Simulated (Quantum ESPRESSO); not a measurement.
# Geometry relaxation, with input and output: CuPd (part 1 of 2)

CuPd (R-3m, 2 atoms in the cell), computed with Kohn-Sham DFT of a periodic cell, PBEsol, GBRV 1.5 PBEsol, no spin polarisation (Quantum ESPRESSO 7.5).

The structure derives from a Materials Project entry.

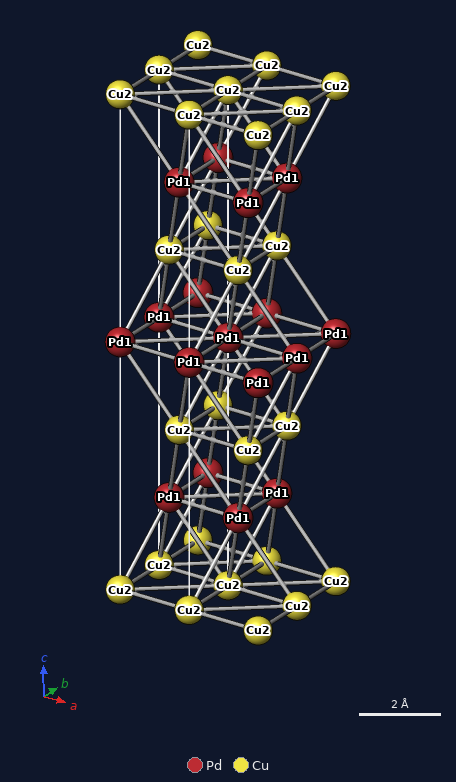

**Figure 1.** The starting structure (ball-and-stick view of the cell 3 times as large as that of the calculation, set on its symmetry axes, repeated 2 × 2 × 1, seen slightly off an axis; atoms are numbered from 1 in the order of the input). An atom can appear more than once, as a periodic image.

Summary

| quantity | value |
| --- | --- |
| outcome | converged |
| space group (tolerance 0.01 Å) | R-3m (166) |
| electrons treated | 35 |
| free energy | −8192.9359 eV |
| Fermi energy | 17.062 eV |
| gap on the k-point mesh | none (metallic) |
| pressure | −4.10 GPa |
| final volume | 26.82 Å³ |
| largest force (length of the vector) | under 0.001 eV/Å |
| hardware | 2 threads of Arm Neoverse V1, 24 GiB of memory available, shared host |
| wall time | 33 s (CPU time 66 s) |
| peak memory | 0.24 GiB |

Remarks

Notes on the run: negative rho. Points of doubt noted for this run: coarse mesh.

The input
```
&CONTROL
  calculation = 'relax'
  prefix = 'pwscf'
  outdir = './tmp'
  pseudo_dir = './pseudo'
  tprnfor = .true.
  tstress = .true.
  disk_io = 'low'
  nstep = 40
  forc_conv_thr = 0.0004
  etot_conv_thr = 1d-05
/
&SYSTEM
  ibrav = 0
  nat = 2
  ntyp = 2
  ecutwfc = 56
  ecutrho = 448
  nbnd = 25
  occupations = 'smearing'
  smearing = 'fd'
  degauss = 0.00367493
/
&ELECTRONS
  conv_thr = 4d-10
  electron_maxstep = 120
  mixing_beta = 0.5
/
&IONS
  ion_dynamics = 'bfgs'
/
ATOMIC_SPECIES
Pd   106.4200 pd_pbesol_v1.4.uspp.F.UPF
Cu    63.5460 cu_pbesol_v1.2.uspp.F.UPF
CELL_PARAMETERS angstrom
   1.3545766024    0.7820651660    4.2189548006
  -1.3545766024    0.7820651660    4.2189548006
   0.0000000000   -1.5641303321    4.2189548006
ATOMIC_POSITIONS crystal
Pd     0.5000000000    0.5000000000    0.5000000000
Cu     0.0000000000    0.0000000000    0.0000000000
K_POINTS automatic
6 6 6 0 0 0
```

Command:
```bash
OMP_NUM_THREADS=1 mpirun -n 2 pw.x -nk 2 -in pw.in > pw.out
```

Log
```
This program is part of the open-source Quantum ESPRESSO suite
     for quantum simulation of materials; please cite
         "P. Giannozzi et al., J. Phys.:Condens. Matter 21 395502 (2009);
         "P. Giannozzi et al., J. Phys.:Condens. Matter 29 465901 (2017);
         "P. Giannozzi et al., J. Chem. Phys. 152 154105 (2020);
          URL
     in publications or presentations arising from this work. More details at

     Message from routine setup:
     using ibrav=0 with symmetry is DISCOURAGED, use correct ibrav instead

     K-points division:     npool     =       2
     Subspace diagonalization in iterative solution of the eigenvalue problem:
     a serial algorithm will be used

     G-vector sticks info
     --------------------
     sticks:   dense  smooth     PW     G-vecs:    dense   smooth      PW
     Sum        1483     747    245                28973    10225    2003

     Using Slab Decomposition

     bravais-lattice index     =            0
     lattice parameter (alat)  =       8.5029  a.u.
     unit-cell volume          =     180.9669 (a.u.)^3
     number of atoms/cell      =            2
     number of atomic types    =            2
     number of electrons       =        35.00
     number of Kohn-Sham states=           25
     kinetic-energy cutoff     =      56.0000  Ry
     charge density cutoff     =     448.0000  Ry
     scf convergence threshold =      4.0E-10
     mixing beta               =       0.5000
     number of iterations used =            8  plain     mixing
     energy convergence thresh.=      1.0E-05
     force convergence thresh. =      4.0E-04
     Exchange-correlation= SLA  PW   PSX  PSC
                           (   1   4  10   8   0   0   0)
     nstep                     =           40

     celldm(1)=   8.502945  celldm(2)=   0.000000  celldm(3)=   0.000000
     celldm(4)=   0.000000  celldm(5)=   0.000000  celldm(6)=   0.000000

     crystal axes: (cart. coord. in units of alat)
               a(1) = (   0.301046   0.173809   0.937636 )
               a(2) = (  -0.301046   0.173809   0.937636 )
               a(3) = (   0.000000  -0.347618   0.937636 )

     reciprocal axes: (cart. coord. in units 2 pi/alat)
               b(1) = (  1.660875  0.958907  0.355504 )
               b(2) = ( -1.660875  0.958907  0.355504 )
               b(3) = (  0.000000 -1.917813  0.355504 )

     PseudoPot. # 1 for Pd read from file:
     pd_pbesol_v1.4.uspp.F.UPF
     Pseudo is Ultrasoft + core correction, Zval = 16.0
     Generated by new atomic code, or converted to UPF format
     Using radial grid of  887 points,  6 beta functions with:
                l(1) =   0
                l(2) =   0
                l(3) =   1
                l(4) =   1
                l(5) =   2
                l(6) =   2
     Q(r) pseudized with  8 coefficients,  rinner =    1.130   1.130   1.130
                                                       1.130   1.130

     PseudoPot. # 2 for Cu read from file:
     cu_pbesol_v1.2.uspp.F.UPF
     Pseudo is Ultrasoft + core correction, Zval = 19.0
     Generated by new atomic code, or converted to UPF format
     Using radial grid of  867 points,  6 beta functions with:
                l(1) =   0
                l(2) =   0
                l(3) =   1
                l(4) =   1
                l(5) =   2
                l(6) =   2
     Q(r) pseudized with  8 coefficients,  rinner =    1.150   1.150   1.150
                                                       1.150   1.150

     atomic species   valence    mass     pseudopotential
     Pd               16.00   106.42000     Pd( 1.00)
     Cu               19.00    63.54600     Cu( 1.00)

     12 Sym. Ops., with inversion, found

   Cartesian axes

     site n.     atom                  positions (alat units)
         1        Pd     tau(   1) = (   0.0000000  -0.0000000   1.4064543  )
         2        Cu     tau(   2) = (   0.0000000   0.0000000   0.0000000  )

     number of k points=    32  Fermi-Dirac smearing, width (Ry)=  0.0037
                       cart. coord. in units 2pi/alat
        k(    1) = (   0.0000000   0.0000000   0.0000000), wk =   0.0092593
        k(    2) = (   0.0000000  -0.3196355   0.0592507), wk =   0.0555556
        k(    3) = (   0.0000000  -0.6392711   0.1185013), wk =   0.0555556
        k(    4) = (   0.0000000   0.9589066  -0.1777520), wk =   0.0277778
        k(    5) = (  -0.2768125  -0.1598178   0.1185013), wk =   0.0555556
        k(    6) = (  -0.2768125  -0.4794533   0.1777520), wk =   0.1111111
        k(    7) = (  -0.2768125   1.1187244  -0.1185013), wk =   0.1111111
        k(    8) = (  -0.2768125   0.7990889  -0.0592507), wk =   0.1111111
        k(    9) = (  -0.2768125   0.4794533   0.0000000), wk =   0.0555556
        k(   10) = (  -0.5536250  -0.3196355   0.2370026), wk =   0.0555556
        k(   11) = (  -0.5536250   1.2785422  -0.0592507), wk =   0.1111111
        k(   12) = (  -0.5536250   0.9589066   0.0000000), wk =   0.0555556
        k(   13) = (   0.8304375   0.4794533  -0.3555039), wk =   0.0277778
        k(   14) = (  -0.0000000  -0.0000000   0.1777520), wk =   0.0185185
        k(   15) = (  -0.0000000  -0.3196355   0.2370026), wk =   0.0555556
        k(   16) = (  -0.0000000   1.2785422  -0.0592507), wk =   0.0555556
        k(   17) = (  -0.0000000   0.9589066   0.0000000), wk =   0.0555556
        k(   18) = (  -0.0000000   0.6392711   0.0592507), wk =   0.0555556
        k(   19) = (  -0.2768125  -0.1598178   0.2962533), wk =   0.0555556
        k(   20) = (  -0.2768125   1.4383599   0.0000000), wk =   0.1111111
        k(   21) = (  -0.2768125   1.1187244   0.0592507), wk =   0.1111111
        k(   22) = (  -0.2768125   0.7990889   0.1185013), wk =   0.1111111
        k(   23) = (   1.1072500   0.6392711  -0.2962533), wk =   0.0555556
        k(   24) = (   1.1072500   0.3196355  -0.2370026), wk =   0.1111111
        k(   25) = (   1.1072500  -0.0000000  -0.1777520), wk =   0.0555556
        k(   26) = (   0.8304375   0.4794533  -0.1777520), wk =   0.0555556
        k(   27) = (  -0.0000000  -0.0000000   0.3555039), wk =   0.0185185
        k(   28) = (  -0.0000000   1.5981777   0.0592507), wk =   0.0555556
        k(   29) = (  -0.0000000   1.2785422   0.1185013), wk =   0.0555556
        k(   30) = (   1.3840625   0.7990889  -0.2370026), wk =   0.0555556
        k(   31) = (   1.3840625   0.4794533  -0.1777520), wk =   0.0555556
        k(   32) = (   0.0000000   0.0000000  -0.5332559), wk =   0.0092593

     Dense  grid:    28973 G-vectors     FFT dimensions: (  60,  60,  60)

     Smooth grid:    10225 G-vectors     FFT dimensions: (  45,  45,  45)

     Check: negative core charge=   -0.000001

     Initial potential from superposition of free atoms

     starting charge      33.5000, renormalised to      35.0000

     negative rho (up, down):  7.724E-02 0.000E+00
     Starting wfcs are   25 randomized atomic wfcs

     Self-consistent Calculation

     iteration #  1     ecut=    56.00 Ry     beta= 0.50
     Davidson diagonalization with overlap
     ethr =  1.00E-02,  avg # of iterations =  5.6

     negative rho (up, down):  7.545E-02 0.000E+00

     total energy              =    -599.60454667 Ry
     estimated scf accuracy    <       5.77557826 Ry

     iteration #  2     ecut=    56.00 Ry     beta= 0.50
     Davidson diagonalization with overlap
     ethr =  1.00E-02,  avg # of iterations =  2.1

     negative rho (up, down):  7.753E-02 0.000E+00

     total energy              =    -600.96160939 Ry
     estimated scf accuracy    <       6.51675825 Ry

     iteration #  3     ecut=    56.00 Ry     beta= 0.50
     Davidson diagonalization with overlap
     ethr =  1.00E-02,  avg # of iterations =  2.0

     negative rho (up, down):  7.745E-02 0.000E+00

     total energy              =    -602.01048563 Ry
     estimated scf accuracy    <       1.75776800 Ry

     iteration #  4     ecut=    56.00 Ry     beta= 0.50
     Davidson diagonalization with overlap
     ethr =  5.02E-03,  avg # of iterations =  1.9

     negative rho (up, down):  7.748E-02 0.000E+00

     total energy              =    -602.15621283 Ry
     estimated scf accuracy    <       0.09831556 Ry

     iteration #  5     ecut=    56.00 Ry     beta= 0.50
     Davidson diagonalization with overlap
     ethr =  2.81E-04,  avg # of iterations =  2.2

     negative rho (up, down):  7.752E-02 0.000E+00

     total energy              =    -602.16745098 Ry
     estimated scf accuracy    <       0.00911482 Ry

     iteration #  6     ecut=    56.00 Ry     beta= 0.50
     Davidson diagonalization with overlap
     ethr =  2.60E-05,  avg # of iterations =  2.7

     negative rho (up, down):  7.755E-02 0.000E+00

     total energy              =    -602.16893611 Ry
     estimated scf accuracy    <       0.00866667 Ry

     iteration #  7     ecut=    56.00 Ry     beta= 0.50
     Davidson diagonalization with overlap
     ethr =  2.48E-05,  avg # of iterations =  1.0

     negative rho (up, down):  7.757E-02 0.000E+00

     total energy              =    -602.16966625 Ry
     estimated scf accuracy    <       0.00019149 Ry

     iteration #  8     ecut=    56.00 Ry     beta= 0.50
     Davidson diagonalization with overlap
     ethr =  5.47E-07,  avg # of iterations =  2.8

     negative rho (up, down):  7.757E-02 0.000E+00

     total energy              =    -602.16966445 Ry
     estimated scf accuracy    <       0.00013320 Ry

     iteration #  9     ecut=    56.00 Ry     beta= 0.50
     Davidson diagonalization with overlap
     ethr =  3.81E-07,  avg # of iterations =  1.3

     negative rho (up, down):  7.758E-02 0.000E+00

     total energy              =    -602.16968227 Ry
     estimated scf accuracy    <       0.00000549 Ry

     iteration # 10     ecut=    56.00 Ry     beta= 0.50
     Davidson diagonalization with overlap
     ethr =  1.57E-08,  avg # of iterations =  2.0

     negative rho (up, down):  7.758E-02 0.000E+00

     total energy              =    -602.16968299 Ry
     estimated scf accuracy    <       0.00000029 Ry

     iteration # 11     ecut=    56.00 Ry     beta= 0.50
     Davidson diagonalization with overlap
     ethr =  8.42E-10,  avg # of iterations =  2.2

     negative rho (up, down):  7.758E-02 0.000E+00

     total energy              =    -602.16968299 Ry
     estimated scf accuracy    <       0.00000015 Ry

     iteration # 12     ecut=    56.00 Ry     beta= 0.50
     Davidson diagonalization with overlap
     ethr =  4.15E-10,  avg # of iterations =  2.0

     negative rho (up, down):  7.758E-02 0.000E+00

     total energy              =    -602.16968302 Ry
     estimated scf accuracy    <       0.00000003 Ry

     iteration # 13     ecut=    56.00 Ry     beta= 0.50
     Davidson diagonalization with overlap
     ethr =  7.27E-11,  avg # of iterations =  1.0

     negative rho (up, down):  7.758E-02 0.000E+00

     End of self-consistent calculation

          k = 0.0000 0.0000 0.0000 (  1243 PWs)   bands (ev):

   -94.5166 -52.0919 -52.0318 -52.0318 -32.8166 -32.7115 -32.7115   8.9563
    11.9308  14.0205  14.0205  14.5247  14.5247  14.7327  15.5476  15.5476
    16.6328  16.6328  17.6408  23.5487  34.8171  36.8294  36.8294  37.1756
    41.3716

          k = 0.0000-0.3196 0.0593 (  1271 PWs)   bands (ev):

   -94.5156 -52.0906 -52.0422 -52.0345 -32.8061 -32.8044 -32.7345   9.8102
    12.4920  13.7078  14.1358  14.4615  14.7454  14.8701  15.0797  15.3948
    15.6790  16.4333  19.9225  23.9752  31.4035  35.0355  35.0966  36.1816
    37.8320

          k = 0.0000-0.6393 0.1185 (  1281 PWs)   bands (ev):
```
